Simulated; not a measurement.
System: HgO, space group P3_121 (No. 152).

Input file:
```
crystal:
  lattice:
    - [3.8098464771, 0.0, 0.0]
    - [-1.9049232385, 3.2994238337, 0.0]
    - [0.0, 0.0, 9.0132091812]
  atoms:
    - { symbol: Hg, position: [0.2074922381, 0.2074922381, 0.5] }
    - { symbol: Hg, position: [0.0, 0.7925077619, 0.1666666667] }
    - { symbol: Hg, position: [0.7925077619, 0.0, 0.8333333333] }
    - { symbol: O, position: [0.5855577527, 0.5855577527, 0.0] }
    - { symbol: O, position: [0.0, 0.4144422473, 0.6666666667] }
    - { symbol: O, position: [0.4144422473, 0.0, 0.3333333333] }
basis:
  ecutwfc: 420
kpoints:
  mp_grid: { grid: [9, 9, 4] }
hamiltonian:
  xc: pbe
scf:
  occupations: { method: fixed }
output:
  eigenvalues: true
phonons:
  method: dfpt
  dielectric: true
  rigid_motions: translations
  eigenvectors: true
```

How it was computed, with an electronic-structure code: optical phonons of an insulator on the approach to the zone centre along x, y and z with the field of polar modes, imaginary frequencies are negative; plane waves with PAW datasets. Level: PBE, no spin polarisation.

- wave cutoff: 420 eV
- k mesh: 9×9×4
- occupations: fixed
- pressure: 0 GPa

Predict the polar optical modes, transverse and longitudinal, for each direction of approach to the zone centre.

Along x the polar lines lie at 120.8, 162.6, 189.7, 450.8, 468.1, 569.9, 585.2, 594.9 cm⁻¹; along y the polar lines lie at 120.8, 162.6, 189.7, 450.8, 468.1, 569.9, 585.2, 594.9 cm⁻¹; along z the polar lines lie at 132.8, 162.6, 450.8, 585.2, 640.6 cm⁻¹ (lines above 2 % of the strongest).

| at | frequency (cm⁻¹) | degeneracy | dipole strength ((D/Å)²/amu) |
| --- | --- | --- | --- |
| x | 29.3 | 1 | 0 |
| x | 44.9 | 1 | 0.052 |
| x | 46.4 | 1 | 0.021 |
| x | 64.8 | 1 | 0 |
| x | 99.4 | 1 | 0.044 |
| x | 99.9 | 1 | 0.015 |
| x | 120.8 | 1 | 1.27 |
| x | 162.6 | 1 | 2.53 |
| x | 189.7 | 1 | 2.01 |
| x | 400.1 | 1 | 0 |
| x | 450.8 | 1 | 3.86 |
| x | 468.1 | 1 | 3.63 |
| x | 569.9 | 1 | 27.8 |
| x | 585.2 | 1 | 2.33 |
| x | 594.9 | 1 | 3.13 |
| y | 29.3 | 1 | 0 |
| y | 44.9 | 1 | 0.052 |
| y | 46.4 | 1 | 0.021 |
| y | 64.8 | 1 | 0 |
| y | 99.4 | 1 | 0.044 |
| y | 99.9 | 1 | 0.015 |
| y | 120.8 | 1 | 1.27 |
| y | 162.6 | 1 | 2.53 |
| y | 189.7 | 1 | 2.01 |
| y | 400.1 | 1 | 0 |
| y | 450.8 | 1 | 3.86 |
| y | 468.1 | 1 | 3.63 |
| y | 569.9 | 1 | 27.8 |
| y | 585.2 | 1 | 2.33 |
| y | 594.9 | 1 | 3.13 |
| z | 29.3 | 1 | 0 |
| z | 44.9 | 2 | 0.103 |
| z | 64.8 | 1 | 0 |
| z | 99.4 | 2 | 0.087 |
| z | 132.8 | 1 | 0.779 |
| z | 162.6 | 2 | 5.06 |
| z | 400.1 | 1 | 0 |
| z | 450.8 | 2 | 7.71 |
| z | 585.2 | 2 | 4.67 |
| z | 640.6 | 1 | 28.3 |

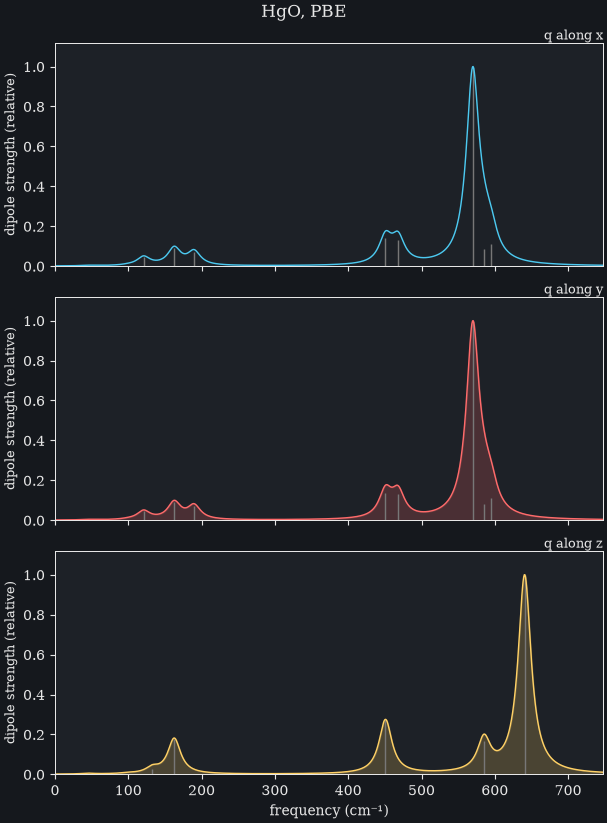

Lines are broadened by Lorentzians of 21 cm⁻¹ full width; each panel is scaled to its strongest line.

Limits of the calculation: odd k mesh can miss points on the zone edge.

Timing: the PBE phonon run behind this took 6.7 min of wall time on 2 threads (processor not recorded). The program was a development build.
